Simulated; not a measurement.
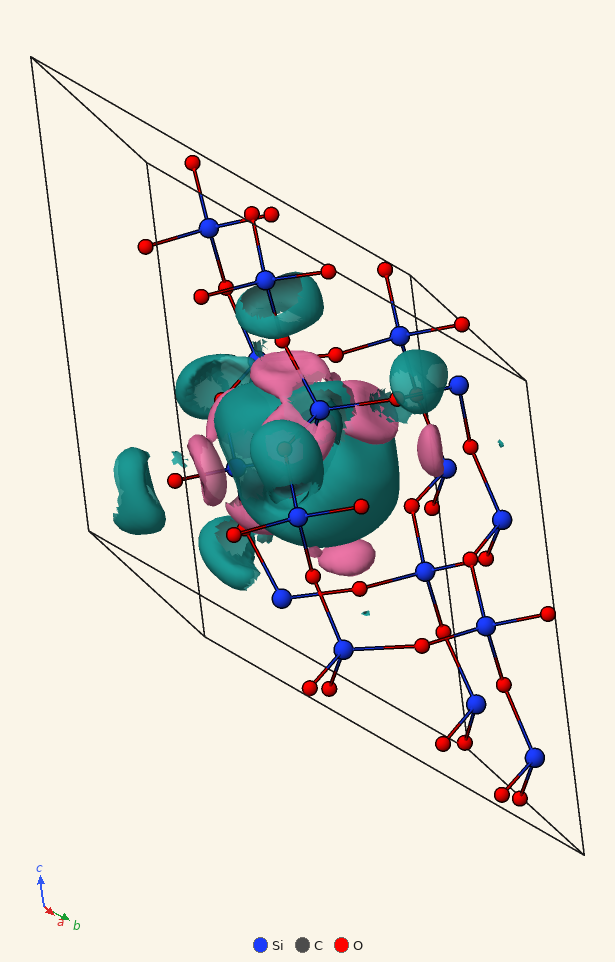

Figure. C on an oxygen site in SiO2 (48-site supercell, charge −1 at the neutral defect's positions). Change of density from the neutral defect, for each electron added, positive where density is gained: teal surfaces at +0.008 and pink ones at −0.008 1/Å³, in the supercell (defect at the centre) seen slightly off an axis (the regions close to the nuclei are left out). Cores are masked to 0.8 Å (Si), 0.6 Å (C) and 0.6 Å (O).

Host space group I-42d; k mesh 2×2×2, Gaussian smearing of 0.05 eV; spin-polarised; the charge is compensated by a uniform background, with no correction for the cell's size. Periodic copies of the defect are only 9.5 Å apart, so its states may overlap. The defect started at one place with small seeded moments; other sites and spin states weren't tried.

Method: DFT PBE, scalar-relativistic, plane waves, PAW.

The plotted fields are those of the smooth pseudo-waves, so they aren't physical inside the PAW spheres.

Question: Where does the charge come from or go?

Answer: The map is the change of the whole density, so it holds the host's screening as well as the carrier: about 60 % of it stands above the even share that like atoms far from the site hold, and about 50 % lies on the three atoms within 2.2 Å of the site, out of 48. The largest shares are on the C atom at the site (50 %).
- Shares are sums over atomic cells sized by the Bader volumes.
- The moment goes from 2.0 to 1.0 μB.
- The moment changes by about one μB, so the electron added is of one spin; this alone doesn't say whether it belongs to the defect or to a host band.

Time and hardware: 4 timed runs behind this (inputs of 48 atoms) needed 8 s to 3.6 min of wall time each, on 4 threads of Arm Neoverse V1. Launch command: `dft run input.yaml --threads 4 --pin off --max-ram 10240MiB --backend cpu --events-out ev --progress --plain --runs-dir out`. The machines were shared with other jobs. The program was a development build.
